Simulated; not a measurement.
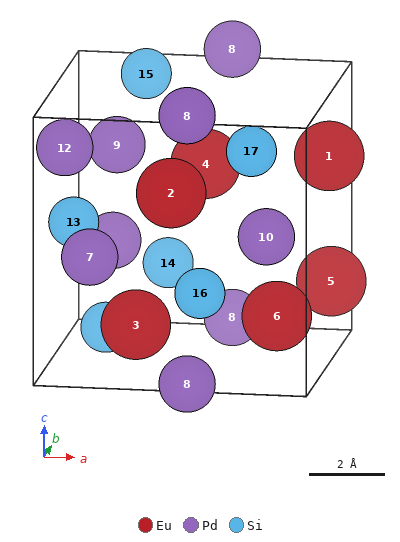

*The input geometry (spheres-only view of the cell of the calculation, seen at an oblique angle; atoms are numbered from 1 in the order of the input). An atom can appear more than once, as a periodic image.*

Density-of-states calculation, with input and output: EuPdSi (part 1 of 3)

EuPdSi (disordered cell, 18 atoms in the cell), computed with DFT PBEsol, scalar-relativistic, plane waves, PAW, spin-polarised.

The structure derives from a Materials Project entry. It belongs to a series of runs on one base structure; here: the glass on a finer mesh. Figures and captions count atoms from 1; the log counts them from 0 in places.

The input:
```yaml
crystal:
  lattice:
    - [7.4053373307, 0.0, 0.0]
    - [0.0, 7.4053373307, 0.0]
    - [0.0, 0.0, 7.4053373307]
  atoms:
    - { symbol: Eu, position: [0.9524402446, 0.790945775, 0.6988244771], spin: 7.33 }
    - { symbol: Eu, position: [0.4584490581, 0.2788829286, 0.6669702641], spin: 7.25 }
    - { symbol: Eu, position: [0.3237573563, 0.3097848854, 0.1635447081], spin: 7.31 }
    - { symbol: Eu, position: [0.501193163, 0.780492399, 0.653819242], spin: 7.41 }
    - { symbol: Eu, position: [0.9352289014, 0.9408103863, 0.1940577552], spin: 7.27 }
    - { symbol: Eu, position: [0.8220182203, 0.4196865489, 0.1888772596], spin: 7.48 }
    - { symbol: Pd, position: [0.1996683012, 0.0397852651, 0.4770758079] }
    - { symbol: Pd, position: [0.5640306657, 0.9936597398, 1.0306139428] }
    - { symbol: Pd, position: [0.216843479, 0.5389936894, 0.7731859409] }
    - { symbol: Pd, position: [0.8271407554, 0.1587781961, 0.5490941791] }
    - { symbol: Pd, position: [0.1872969293, 0.6232295025, 0.3943793881] }
    - { symbol: Pd, position: [0.0828243565, 0.1922784423, 0.8425857944] }
    - { symbol: Si, position: [0.0901427419, 0.34677338, 0.5271631346] }
    - { symbol: Si, position: [0.3494681158, 0.8694906733, 0.2567844116] }
    - { symbol: Si, position: [0.2556984282, -0.0482885117, 0.9373297185] }
    - { symbol: Si, position: [0.5982591465, 1.0693331744, 0.3509307462] }
    - { symbol: Si, position: [0.7721073053, 0.1610380134, 0.8643280194] }
    - { symbol: Si, position: [0.1573382831, 0.6523703585, 0.0620747081] }
basis:
  ecutwfc: 420
kpoints:
  mp_grid: { grid: [2, 2, 2] }
hamiltonian:
  xc: pbesol
scf:
  occupations: { method: gaussian, width: 0.05 }
  lower_state_search: "off"
  n_extra_bands: 126
output:
  forces: true
  stress: true
  eigenvalues: true
  populations: true
  dos: { projected: true, de: 0.05 }
  bader: true
magnetization:
  spin_polarized: true
checkpoint:
  read: start.run
  write: ck
  compress: false
  write_wavefunctions: false
  write_every: 100000
```

Launched with:
```bash
dft run input.yaml --threads 8 --pin off --max-ram 14336MiB --backend cpu --events-out ev --progress --plain --runs-dir out
```

Log:
```
Warning: checkpoint.read: spin seed differs: saved b80ac33b18a1…, current 13faec66db90…; the loaded state replaces the seed-built initial guess (but the starting_ns of a DFT+U solve that opens without the state's occupation matrices), so the run may converge into the producing seed's basin, or, where the symmetry group that follows from this deck's starting moments and starting_ns does not hold the saved magnetisation, lose that magnetisation at its first build. Where atoms have moved since the state was saved, this difference can also decide whether moments are moved with them. A self-consistent run of this deck without the state starts from its starting moments and, under a DFT+U term, its starting_ns
Eu: projections on atomic orbitals take those of the free atom [Kr 4d10] 4f7 5s2 5p6 5d0 6s2, of charge +0.00 (hamiltonian.pseudopotentials.projection_atoms); the dataset's partial waves leave at most 1.0e-3 of an orbital's norm unspanned inside its sphere
scf.n_extra_bands = 126 over 117 filled bands (N_el = 234.0): the run solves 243 bands
Engine: dft, aarch64-unknown-linux-gnu
Pseudopotentials: kind: paw
Pseudopotential: Eu, paw, valence charge 17, recommended cutoff 420 eV (normal), Eu.paw
Pseudopotential: Pd, paw, valence charge 18, recommended cutoff 420 eV (normal), Pd.paw
Pseudopotential: Si, paw, valence charge 4, recommended cutoff 420 eV (normal), Si.paw
Functional definition: PBEsol
  exchange = pbesol_x
  correlation = pbesol_c
Crystal: 18 atoms, lattice volume = 406.101 Å³
Basis set: ecut = 420 eV, 8025 PW (Γ), exchange–correlation on 100×100×100 points (8 copies of the dense FFT grid, shifted against one another)
Bands: 243, of which v1, the nominal top of the filled ones, is band 117 counted from 1 (116 counted from 0)
Symmetry: 1 space group operations
Space group: P1 (ITA 1), of the structure as read, at distance tolerance 7.4e-5 Å
Magnetic group: BNS 1.1 (UNI 1), of the structure as read, at distance tolerance 7.4e-5 Å
k-points: 8
Non-local potential: Eu, projectors of the file, l = 0: 3, l = 1: 2, l = 2: 2, l = 3: 3
Non-local potential: Pd, projectors of the file, l = 0: 2, l = 1: 2, l = 2: 2, l = 3: 1
Non-local potential: Si, projectors of the file, l = 0: 2, l = 1: 2, l = 2: 2
PAW form: soft (Blöchl's): semilocal exchange-correlation on the pseudo side does not see the compensation charge
PAW frozen core: Eu, regenerated for the run's functional, and the local potential with it (the file was generated under x = pbe(κ = 0.804, μ = 0.2195149727645171), c = pbe(β = 0.06672455060314922))
PAW frozen core: Pd, regenerated for the run's functional, and the local potential with it (the file was generated under x = pbe(κ = 0.804, μ = 0.2195149727645171), c = pbe(β = 0.06672455060314922))
PAW frozen core: Si, regenerated for the run's functional, and the local potential with it (the file was generated under x = pbe(κ = 0.804, μ = 0.2195149727645171), c = pbe(β = 0.06672455060314922))
PAW one-centre angular grid: Eu, 590 points (default); XC on 64 Gauss nodes
PAW one-centre angular grid: Pd, 590 points (default); XC on 64 Gauss nodes
PAW one-centre angular grid: Si, 110 points (default); XC on 64 Gauss nodes
Initial density: read from a saved state, or passed on in memory by an earlier SCF of this step, an earlier step, the calling program or the single point that the run made first
Stability of the state it starts from, as read at its close in the collinear treatment: not read negative (Ritz values of 1 − χ₀K, real part plus size of imaginary part, from 0.75 to 1.0, by its mixing steps under no symmetry); its run was given moments
Starting moments: Σ|m| = 44.05 μB on 6 of 18 sites; this step starts from the density that it was given
Initial wavefunctions: pseudopotential atomic-orbital guess
Functional: x = pbesol(κ = 0.804, μ = 0.12345679012345678), c = pbesol(β = 0.046)
iter 1 solved again at ethr=3.42e-4 eV; its pass at ethr=3.10e-3 eV (dr2=8.00e-1 eV) is discarded
SCF iter   1: F=—  HF=-97165.682830 eV  |F-HF|=—  |Δ(HF+E_count)|=         —  Δρ=6.69e-3 (↑6.69e-3 ↓4.86e-3)  dr2=7.97e-1  dr2_m=3.30e-2  M=41.962 μB ∫|m|=42.632 μB  β_m=0.30  ethr=3.42e-4  ⟨swp⟩=6.2  Hψ=24153  notcnv=0
preconditioner: auto → Kerker (q_TF=auto, 2.489 Å⁻¹)  [metal: Δε(μ)=0.020 eV  Ē_g=14.052 eV  σ=0.050 eV  W_gap=0.22  n_scr=92 (ndim 8)  ℏωp=24.3 eV  f_vac=0.037  D(μ)=12.37/eV (n_scr^D=80)]
spin=Collinear: Kerker preconditioning applied to the charge; magnetization (m = ρ↑ − ρ↓) channel mixes plain (no charge-response kernel on spin).
SCF iter   2: F=—  HF=-97165.652393 eV  |F-HF|=—  |Δ(HF+E_count)|=   3.04e-2  Δρ=1.30e-2 (↑1.30e-2 ↓3.53e-3)  dr2=1.06e0  dr2_m=1.56e-1  M=41.628 μB ∫|m|=42.332 μB  β_m=0.22  ethr=3.41e-4  ⟨swp⟩=2.0  Hψ=5839  notcnv=0
SCF iter   3: F=—  HF=-97165.641932 eV  |F-HF|=—  |Δ(HF+E_count)|=   1.05e-2  Δρ=8.64e-3 (↑8.64e-3 ↓3.14e-3)  dr2=6.39e-1  dr2_m=6.71e-2  M=41.930 μB ∫|m|=42.585 μB  β_m=0.12  ethr=3.41e-4  ⟨swp⟩=2.1  Hψ=6191  notcnv=0
SCF iter   4: F=—  HF=-97165.614383 eV  |F-HF|=—  |Δ(HF+E_count)|=   2.75e-2  Δρ=5.54e-3 (↑5.54e-3 ↓2.54e-3)  dr2=3.30e-1  dr2_m=2.70e-2  M=41.973 μB ∫|m|=42.621 μB  β_m=0.09  ethr=2.73e-4  ⟨swp⟩=2.0  Hψ=5120  notcnv=0
SCF iter   5: F=—  HF=-97165.595681 eV  |F-HF|=—  |Δ(HF+E_count)|=   1.87e-2  Δρ=2.65e-3 (↑2.65e-3 ↓1.83e-3)  dr2=1.36e-1  dr2_m=5.85e-3  M=41.894 μB ∫|m|=42.548 μB  β_m=0.19  ethr=1.41e-4  ⟨swp⟩=2.0  Hψ=3575  notcnv=0
SCF iter   6: F=—  HF=-97165.588004 eV  |F-HF|=—  |Δ(HF+E_count)|=   7.68e-3  Δρ=6.93e-3 (↑6.93e-3 ↓8.72e-4)  dr2=2.34e-1  dr2_m=4.46e-2  M=41.718 μB ∫|m|=42.393 μB  β_m=0.14  ethr=5.83e-5  ⟨swp⟩=2.3  Hψ=4681  notcnv=0  recentre
SCF iter   7: F=—  HF=-97165.582181 eV  |F-HF|=—  |Δ(HF+E_count)|=   5.82e-3  Δρ=1.62e-3 (↑1.62e-3 ↓7.91e-4)  dr2=3.06e-2  dr2_m=2.27e-3  M=41.835 μB ∫|m|=42.493 μB  β_m=0.18  ethr=5.83e-5  ⟨swp⟩=2.0  Hψ=3611  notcnv=0  defer=23
SCF iter   8: F=—  HF=-97165.579656 eV  |F-HF|=—  |Δ(HF+E_count)|=   2.52e-3  Δρ=1.32e-3 (↑1.32e-3 ↓5.05e-4)  dr2=1.38e-2  dr2_m=1.51e-3  M=41.820 μB ∫|m|=42.479 μB  β_m=0.25  ethr=1.31e-5  ⟨swp⟩=1.8  Hψ=3147  notcnv=0  defer=23
SCF iter   9: F=—  HF=-97165.579370 eV  |F-HF|=—  |Δ(HF+E_count)|=   2.86e-4  Δρ=1.83e-3 (↑1.83e-3 ↓3.29e-4)  dr2=1.90e-2  dr2_m=3.06e-3  M=41.872 μB ∫|m|=42.519 μB  β_m=0.27  ethr=5.89e-6  ⟨swp⟩=2.4  Hψ=3683  notcnv=0  defer=23
SCF iter  10: F=—  HF=-97165.579113 eV  |F-HF|=—  |Δ(HF+E_count)|=   2.57e-4  Δρ=1.49e-3 (↑1.49e-3 ↓2.39e-4)  dr2=1.20e-2  dr2_m=2.05e-3  M=41.864 μB ∫|m|=42.514 μB  β_m=0.19  ethr=5.89e-6  ⟨swp⟩=1.7  Hψ=3343  notcnv=0  defer=45
SCF iter  11: F=—  HF=-97165.578647 eV  |F-HF|=—  |Δ(HF+E_count)|=   4.66e-4  Δρ=6.41e-4 (↑6.41e-4 ↓2.13e-4)  dr2=3.17e-3  dr2_m=3.62e-4  M=41.838 μB ∫|m|=42.491 μB  β_m=0.18  ethr=5.13e-6  ⟨swp⟩=1.9  Hψ=3225  notcnv=0  defer=149
SCF iter  12: F=—  HF=-97165.578545 eV  |F-HF|=—  |Δ(HF+E_count)|=   1.02e-4  Δρ=1.96e-4 (↑1.96e-4 ↓1.37e-4)  dr2=7.46e-4  dr2_m=2.74e-5  M=41.847 μB ∫|m|=42.498 μB  β_m=0.24  ethr=1.35e-6  ⟨swp⟩=1.0  Hψ=2953  notcnv=0  defer=245
SCF iter  13: F=—  HF=-97165.578572 eV  |F-HF|=—  |Δ(HF+E_count)|=   2.71e-5  Δρ=3.05e-4 (↑3.05e-4 ↓1.01e-4)  dr2=8.58e-4  dr2_m=8.26e-5  M=41.846 μB ∫|m|=42.497 μB  β_m=0.21  ethr=3.19e-7  ⟨swp⟩=1.2  Hψ=2970  notcnv=0  defer=340
SCF iter  14: F=—  HF=-97165.578574 eV  |F-HF|=—  |Δ(HF+E_count)|=   2.47e-6  Δρ=2.32e-4 (↑2.32e-4 ↓9.04e-5)  dr2=4.93e-4  dr2_m=4.57e-5  M=41.848 μB ∫|m|=42.499 μB  β_m=0.20  ethr=3.19e-7  ⟨swp⟩=1.0  Hψ=3084  notcnv=0  defer=530
SCF iter  15: F=—  HF=-97165.578582 eV  |F-HF|=—  |Δ(HF+E_count)|=   7.71e-6  Δρ=1.99e-4 (↑1.99e-4 ↓7.86e-5)  dr2=3.32e-4  dr2_m=3.30e-5  M=41.851 μB ∫|m|=42.501 μB  β_m=0.18  ethr=2.11e-7  ⟨swp⟩=1.0  Hψ=3089  notcnv=0  defer=725
SCF iter  16: F=—  HF=-97165.578591 eV  |F-HF|=—  |Δ(HF+E_count)|=   9.23e-6  Δρ=1.00e-4 (↑1.00e-4 ↓6.83e-5)  dr2=1.38e-4  dr2_m=6.51e-6  M=41.851 μB ∫|m|=42.501 μB  β_m=0.28  ethr=1.42e-7  ⟨swp⟩=1.0  Hψ=2820  notcnv=0  defer=725
SCF iter  17: F=—  HF=-97165.578587 eV  |F-HF|=—  |Δ(HF+E_count)|=   4.14e-6  Δρ=9.21e-5 (↑9.21e-5 ↓4.80e-5)  dr2=1.11e-4  dr2_m=6.65e-6  M=41.853 μB ∫|m|=42.503 μB  β_m=0.37  ethr=5.92e-8  ⟨swp⟩=1.0  Hψ=2820  notcnv=0  defer=725
SCF iter  18: F=—  HF=-97165.578591 eV  |F-HF|=—  |Δ(HF+E_count)|=   4.36e-6  Δρ=1.45e-4 (↑1.45e-4 ↓3.43e-5)  dr2=1.17e-4  dr2_m=1.94e-5  M=41.851 μB ∫|m|=42.501 μB  β_m=0.33  ethr=4.73e-8  ⟨swp⟩=1.1  Hψ=2824  notcnv=0  defer=725
SCF iter  19: F=—  HF=-97165.578589 eV  |F-HF|=—  |Δ(HF+E_count)|=   2.19e-6  Δρ=2.00e-4 (↑2.00e-4 ↓2.19e-5)  dr2=1.97e-4  dr2_m=3.73e-5  M=41.850 μB ∫|m|=42.500 μB  β_m=0.22  ethr=4.73e-8  ⟨swp⟩=1.5  Hψ=3163  notcnv=0  defer=725
SCF iter  20: F=—  HF=-97165.578580 eV  |F-HF|=—  |Δ(HF+E_count)|=   9.25e-6  Δρ=1.18e-4 (↑1.18e-4 ↓2.38e-5)  dr2=8.76e-5  dr2_m=1.26e-5  M=41.854 μB ∫|m|=42.504 μB  β_m=0.17  ethr=4.73e-8  ⟨swp⟩=1.5  Hψ=3118  notcnv=0  defer=725
SCF iter  21: F=—  HF=-97165.577563 eV  |F-HF|=—  |Δ(HF+E_count)|=   1.02e-3  Δρ=3.04e-5 (↑3.04e-5 ↓1.94e-5)  dr2=1.39e-5  dr2_m=5.84e-7  M=41.853 μB ∫|m|=42.503 μB  β_m=0.19  ethr=3.74e-8  ⟨swp⟩=1.0  Hψ=3218  notcnv=0  defer=822
SCF iter  22: F=—  HF=-97165.577563 eV  |F-HF|=—  |Δ(HF+E_count)|=   4.56e-7  Δρ=3.01e-5 (↑3.01e-5 ↓1.03e-5)  dr2=6.79e-6  dr2_m=7.70e-7  M=41.853 μB ∫|m|=42.503 μB  β_m=0.18  ethr=5.92e-9  ⟨swp⟩=1.9  Hψ=3192  notcnv=0  defer=822
SCF iter  23: F=—  HF=-97165.577563 eV  |F-HF|=—  |Δ(HF+E_count)|=   8.69e-8  Δρ=2.05e-5 (↑2.05e-5 ↓7.87e-6)  dr2=4.21e-6  dr2_m=3.55e-7  M=41.853 μB ∫|m|=42.503 μB  β_m=0.16  ethr=2.90e-9  ⟨swp⟩=1.1  Hψ=2822  notcnv=0  defer=822
SCF iter  24: F=—  HF=-97165.577563 eV  |F-HF|=—  |Δ(HF+E_count)|=   6.23e-8  Δρ=1.14e-5 (↑1.14e-5 ↓6.30e-6)  dr2=1.79e-6  dr2_m=1.05e-7  M=41.853 μB ∫|m|=42.503 μB  β_m=0.20  ethr=1.80e-9  ⟨swp⟩=1.6  Hψ=2888  notcnv=0  defer=822
SCF iter  25: F=—  HF=-97165.577563 eV  |F-HF|=—  |Δ(HF+E_count)|=   1.79e-8  Δρ=1.07e-5 (↑1.07e-5 ↓5.26e-6)  dr2=1.85e-6  dr2_m=8.56e-8  M=41.853 μB ∫|m|=42.503 μB  β_m=0.22  ethr=7.63e-10  ⟨swp⟩=1.0  Hψ=2820  notcnv=0  defer=822
SCF iter  26: F=—  HF=-97165.577563 eV  |F-HF|=—  |Δ(HF+E_count)|=   2.62e-8  Δρ=7.96e-6 (↑7.96e-6 ↓4.19e-6)  dr2=9.14e-7  dr2_m=5.13e-8  M=41.853 μB ∫|m|=42.503 μB  β_m=0.24  ethr=7.63e-10  ⟨swp⟩=1.0  Hψ=2820  notcnv=0  defer=822
SCF iter  27: F=—  HF=-97165.577563 eV  |F-HF|=—  |Δ(HF+E_count)|=   4.29e-9  Δρ=1.01e-5 (↑1.01e-5 ↓3.13e-6)  dr2=7.41e-7  dr2_m=9.59e-8  M=41.853 μB ∫|m|=42.503 μB  β_m=0.23  ethr=3.90e-10  ⟨swp⟩=1.2  Hψ=2823  notcnv=0  defer=822
SCF iter  28: F=—  HF=-97165.577562 eV  |F-HF|=—  |Δ(HF+E_count)|=   5.89e-9  Δρ=8.95e-6 (↑8.95e-6 ↓1.98e-6)  dr2=5.44e-7  dr2_m=7.50e-8  M=41.853 μB ∫|m|=42.503 μB  β_m=0.18  ethr=3.17e-10  ⟨swp⟩=1.3  Hψ=2826  notcnv=0  defer=822
SCF iter  29: F=—  HF=-97165.577562 eV  |F-HF|=—  |Δ(HF+E_count)|=   1.55e-8  Δρ=5.89e-6 (↑5.89e-6 ↓1.67e-6)  dr2=2.38e-7  dr2_m=3.09e-8  M=41.853 μB ∫|m|=42.503 μB  β_m=0.15  ethr=2.32e-10  ⟨swp⟩=1.5  Hψ=3049  notcnv=0  defer=822
SCF iter  30: F=-97165.577562 eV  HF=-97165.577562 eV  |F-HF|=6.28e-8  |Δ(HF+E_count)|=   5.30e-9  Δρ=3.76e-6 (↑3.76e-6 ↓1.16e-6)  dr2=9.87e-8  dr2_m=1.28e-8  M=41.853 μB ∫|m|=42.503 μB  ethr=4.27e-11  ⟨swp⟩=7.7  Hψ=18359  notcnv=0
SCF 1 converged in 30 iterations: F = -97165.577562 eV  dr2 = 9.87e-8
  greatest PAW one-centre occupation: 1.001 electrons in one spin orbital (limit 2), on the Eu atom at site 3 (counted from 0), in its partial waves of l = 0
```

Time and hardware: the PBEsol single point behind this (18 atoms in its input) took 64 s of wall time on 8 threads of Arm Neoverse V1, with a peak memory of 3.4 GiB. The host was shared, so the time is rough. The program was a development build.
